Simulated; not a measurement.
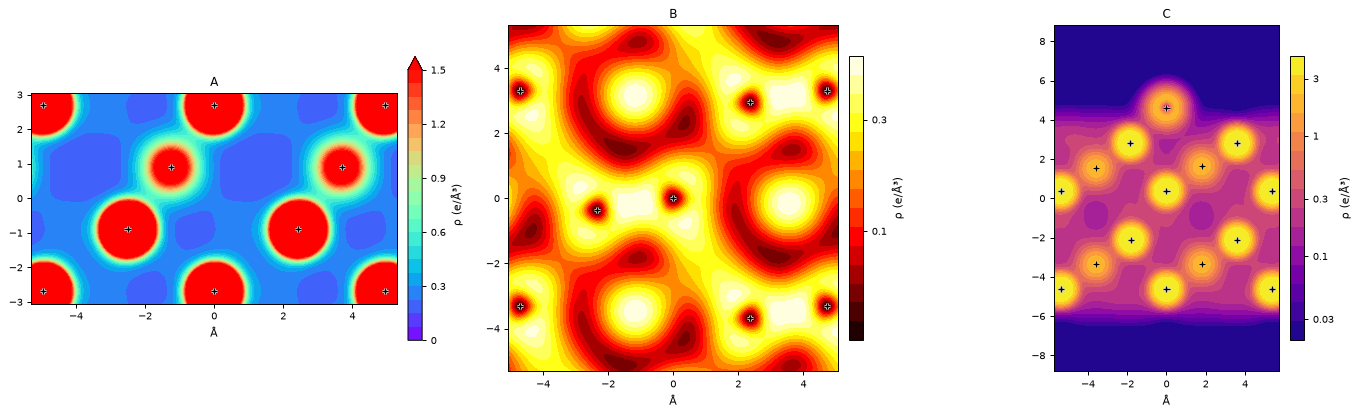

The valence charge density (pseudo) of 3 systems, each on a plane through atoms (crosses mark nuclei in the plane).

Method: DFT r2SCAN, scalar-relativistic, plane waves, PAW.

System 1: Si, the (101) plane of the conventional cell. Space group R-3; a structure from a database of computed crystals, not necessarily the ambient phase.

```
Si
1.0
     9.43105    0.00000    0.00000
    -4.71552    8.16753    0.00000
     0.00000    0.00000    5.66618
Si
24
Direct
  0.93353 0.56504 0.08262
  0.60020 0.89837 0.41595
  0.26686 0.23170 0.74928
  0.73314 0.76830 0.25072
  0.39980 0.10163 0.58405
  0.06647 0.43496 0.91738
  0.66667 0.33333 0.04575
  0.33333 0.66667 0.37909
  0.00000 0.00000 0.71242
  0.03516 0.26686 0.25072
  0.70183 0.60020 0.58405
  0.36849 0.93353 0.91738
  0.23170 0.96484 0.25072
  0.89837 0.29817 0.58405
  0.56504 0.63151 0.91738
  0.63151 0.06647 0.08262
  0.29817 0.39980 0.41595
  0.96484 0.73314 0.74928
  0.00000 0.00000 0.28758
  0.66667 0.33333 0.62091
  0.33333 0.66667 0.95425
  0.43496 0.36849 0.08262
  0.10163 0.70183 0.41595
  0.76830 0.03516 0.74928
```

System 2: Ta$_{16}$C$_{8}$Cl (slab), the (110) plane of the calculation cell, a cut from vacuum to vacuum. Relaxed with some atoms held in place (force components of up to 0.8 eV/Å remain on those); computed without spin polarisation.

System 3: Ta$_{2}$C, the (110) plane of the conventional cell. Space group P-3m1.

Q: Which map belongs to which system?

A: Panel A is system 3, Ta$_{2}$C: the plane holds Ta and C. Ta–C (2.19 Å): ρ at the midpoint is about 0.63 e/Å³. Panel B is system 1, Si: the plane holds Si. Si–Si (2.38 Å): the density is about 0.55 e/Å³ at the midpoint. Panel C is system 2, Ta$_{16}$C$_{8}$Cl: the plane holds Ta, C and Cl. Ta–C (2.14 Å): ρ at the midpoint is about 0.68 e/Å³.

Wall time of the runs: r2SCAN single point (8 atoms), 60 s on 2 threads of Arm Neoverse V2; r2SCAN cell relaxation (3 atoms), 2.2 min on one thread of Arm Neoverse V1; r2SCAN relaxation (25 atoms), 9.9 min on 4 threads of AMD EPYC 7R43 (Zen 3). Launch command of the longest: `dft run input.yaml --threads 4 --pin off --max-ram 10240MiB --backend cpu --events-out ev --progress --plain --runs-dir out`. Each time covers all that its run computed. The hosts were shared, so the times are rough. The program was a development build.
